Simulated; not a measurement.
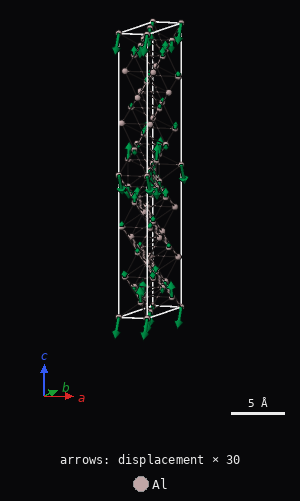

A relaxation of an interface cell of composition Al. The starting structure is drawn; green arrows show the displacements (the part carried along by the change of the cell is left out), 30 times their true length.

Style: ball-and-stick. Shown: the conventional cell (2 times the calculation's cell), slightly off an axis. Lengths and directions refer to the drawn axes.

Case: symmetric tilt boundary Sigma 11 (3 1 1), mirror on a plane, shift [0, 0].

Method: DFT PBE, scalar-relativistic, plane waves, PAW.

Input file:
```yaml
crystal:
  lattice:
    - [2.857741536, 0.0, 0.0]
    - [-1.428870768, 4.7390282114, 0.0]
    - [0.0, 0.0, 27.1079918758]
  atoms:
    - { symbol: Al, position: [0.0, 0.0, 0.0] }
    - { symbol: Al, position: [0.1818181818, 0.3636363636, 0.1348545209] }
    - { symbol: Al, position: [0.3636363636, 0.7272727273, 0.2697090417] }
    - { symbol: Al, position: [0.4545454545, 0.9090909091, 0.0899030139] }
    - { symbol: Al, position: [0.0909090909, 0.1818181818, 0.3146605487] }
    - { symbol: Al, position: [0.2727272727, 0.5454545455, 0.4495150695] }
    - { symbol: Al, position: [0.6363636364, 0.2727272727, 0.2247575348] }
    - { symbol: Al, position: [0.8181818182, 0.6363636364, 0.3596120556] }
    - { symbol: Al, position: [0.7272727273, 0.4545454545, 0.044951507] }
    - { symbol: Al, position: [0.9090909091, 0.8181818182, 0.1798060278] }
    - { symbol: Al, position: [0.5454545455, 0.0909090909, 0.4045635626] }
    - { symbol: Al, position: [0.1818181818, 0.3636363636, 0.8596120556] }
    - { symbol: Al, position: [0.3636363636, 0.7272727273, 0.7247575348] }
    - { symbol: Al, position: [0.4545454545, 0.9090909091, 0.9045635626] }
    - { symbol: Al, position: [0.0909090909, 0.1818181818, 0.6798060278] }
    - { symbol: Al, position: [0.2727272727, 0.5454545455, 0.544951507] }
    - { symbol: Al, position: [0.6363636364, 0.2727272727, 0.7697090417] }
    - { symbol: Al, position: [0.8181818182, 0.6363636364, 0.6348545209] }
    - { symbol: Al, position: [0.7272727273, 0.4545454545, 0.9495150695] }
    - { symbol: Al, position: [0.9090909091, 0.8181818182, 0.8146605487] }
    - { symbol: Al, position: [0.5454545455, 0.0909090909, 0.5899030139] }
    - { symbol: Al, position: [0.0, 0.0, 0.5] }
basis:
  ecutwfc: 420
kpoints:
  mp_grid: { grid: [12, 12, 2] }
hamiltonian:
  xc: pbe
scf:
  occupations: { method: gaussian, width: 0.1 }
output:
  forces: true
  stress: true
  eigenvalues: true
  populations: true
  write_density: true
  write_potential: true
  elf: true
  volumetric_format: npy
relax:
  adjacent_minimum: "off"
  f_tol: 0.02
  max_steps: 60
  cell: { fix: [a, b, alpha, beta, gamma], stress_tol: 0.1 }
```

Command:
```bash
dft run input.yaml --threads 4 --pin off --max-ram 11264MiB --backend cpu --events-out ev --progress --plain --runs-dir out
```

### Describe the change and its energy.

The largest moves relative to the cell, 0.077 Å, are those of Al1 and Al22. Al1 goes along [0 −3 −2]. The drawn cell changes as follows: a unchanged at 2.858 Å, b unchanged at 9.478 Å, c 27.108 → 27.021 Å (−0.3 %); the volume changes by −0.3 %. Some distances before and after: Al11–Al22 2.987 → 2.886 Å, Al6–Al16 2.587 → 2.682 Å, Al16–Al22 2.858 → 2.931 Å, Al1–Al19 2.925 → 2.887 Å. Over 2 accepted moves (3 points after the start) the energy falls by 79.4 meV per cell of the calculation. The largest force component goes from 0.51 to 0.0081 eV/Å. The pressure goes from −0.08 to 0.08 GPa. At 1 point the geometry stayed and the basis and grid were re-selected for the new cell (energy shift of 0.5 meV per cell of the calculation at most each time). Cost: 70 s on 4 threads of AMD EPYC 9R45 96-Core Processor (Zen 5) (shared host), peak memory 1.9 GiB.
